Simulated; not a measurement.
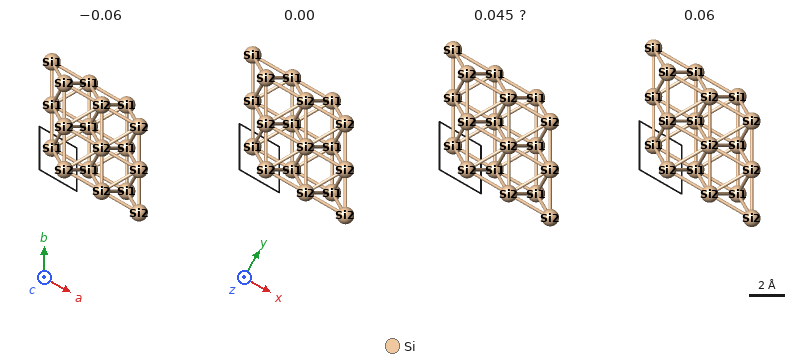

Energy scan for crystalline Si (P6_3/mmc), in which the cell is strained equally along x and y, with the atoms kept at their fractional coordinates. x, y and z are the Cartesian axes of the input. The picture is a ball-and-stick view of the cell of the calculation, repeated 3 × 3 × 2 with one cell outlined, seen along the c axis.

Level of theory: DFT LDA, scalar-relativistic, plane waves, PAW. (plane-wave cutoff 420 eV; k-point mesh 24 × 24 × 10; occupations gaussian; smearing width 0.15 eV; no spin polarisation). Energies (free energies at the smearing named) are counted from the cell as listed in its source, which wasn't relaxed.

```tsv
strain	ΔE (meV/atom)
−0.0600	76.6
−0.0450	40.2
−0.0300	15.6
−0.0150	2.6
0.0000	0.0
0.0150	6.1
0.0300	19.4
0.0450	?
0.0525	49.3
0.0600	61.5
```

**Fill in the missing row.**

A straight line between the two neighbours gives 39.3 meV/atom. A cubic through the four nearest rows (0.0150, 0.0300, 0.0525, 0.0600) gives, with Lagrange weights, (−0.0667)(6.1) + (0.3333)(19.4) + (1.0667)(49.3) + (−0.3333)(61.5) = 38.1 meV/atom. The calculation gives 38.2 meV/atom, so the cubic is 0.1 meV/atom too low and the straight line 1.1 meV/atom too high, as the curve bends upwards here.

The whole profile:

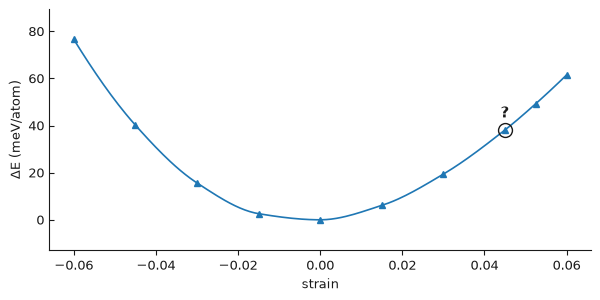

Run times: 10 of the runs behind this (LDA single point; inputs of 2 atoms) took 8.6 to 14 s of wall time each (median 13 s), on one thread of Intel Xeon at 2.5 GHz (Skylake/Cascade Lake). Launch command: `dft run input.yaml --threads 1 --pin off --max-ram 2560MiB --backend cpu --events-out ev --progress --plain --runs-dir out`. The hosts were shared, so the times are rough. The program was a development build.
